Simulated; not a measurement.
Input file:

```
crystal:
  lattice:
    - [2.8599321482, 0.0, 0.0]
    - [0.0, 2.8599321482, 0.0]
    - [0.0, 0.0, 2.8126169576]
  atoms:
    - { symbol: Al, position: [0.0, 0.0, 0.0] }
    - { symbol: Ni, position: [0.5, 0.5, 0.5] }
basis:
  ecutwfc: 500
kpoints:
  mp_grid: { grid: [18, 18, 18] }
hamiltonian:
  xc: r2scan
scf:
  occupations: { method: gaussian, width: 0.1 }
output:
  forces: true
  stress: true
  eigenvalues: true
  write_density: true
  write_potential: true
  elf: true
  volumetric_format: npy
```

Launched as:

```sh
dft run input.yaml --threads 1 --pin off --max-ram 2560MiB --backend cpu --events-out ev --progress --plain --runs-dir out
```

Below, planes, directions and counts refer to the conventional cell (a = 2.86 Å, b = 2.86 Å, c = 2.81 Å, α = 90.00°, β = 90.00°, γ = 90.00°).

Space group P4/mmm; a structure from a database of computed crystals, not necessarily the ambient phase; changed on purpose from its base cell (strain along c alone, the other axes held, atoms relaxed: -2.0 %); computed pressure about 4 GPa in this cell; computed without spin polarisation.

Method: DFT r2SCAN, scalar-relativistic, plane waves, PAW.

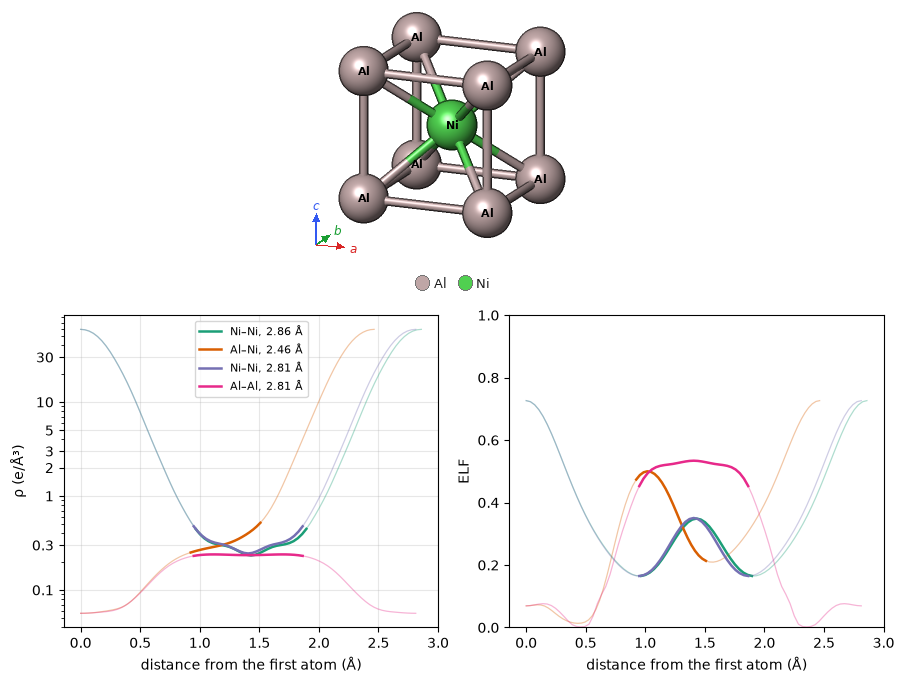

AlNi. Valence charge density (pseudo) and ELF along straight lines between neighbouring atoms. Thin, pale parts lie inside the atomic spheres. The structure is drawn too.

In a PAW calculation such maps are meaningful between the atoms, not at the nuclei.

Question: Compare the contacts.

Answer: Ni–Ni (2.86 Å): ρ at the midpoint is about 0.23 e/Å³; the ELF is about 0.35 at the midpoint.
Al–Ni (2.46 Å): the density is about 0.31 e/Å³ at the midpoint; the ELF is about 0.40 at the midpoint.
Ni–Ni (2.81 Å): the density is about 0.24 e/Å³ at the midpoint; the ELF is about 0.35 at the midpoint.
Al–Al (2.81 Å): the density is about 0.23 e/Å³ at the midpoint; the ELF reaches about 0.55 near the midpoint.

Cost: the r2SCAN single point behind this (2 atoms in its input) took 14 s on one thread of Intel Xeon 6975P-C (Granite Rapids), with a peak memory of 0.59 GiB. The host was shared, so the time is rough. The program was a development build.
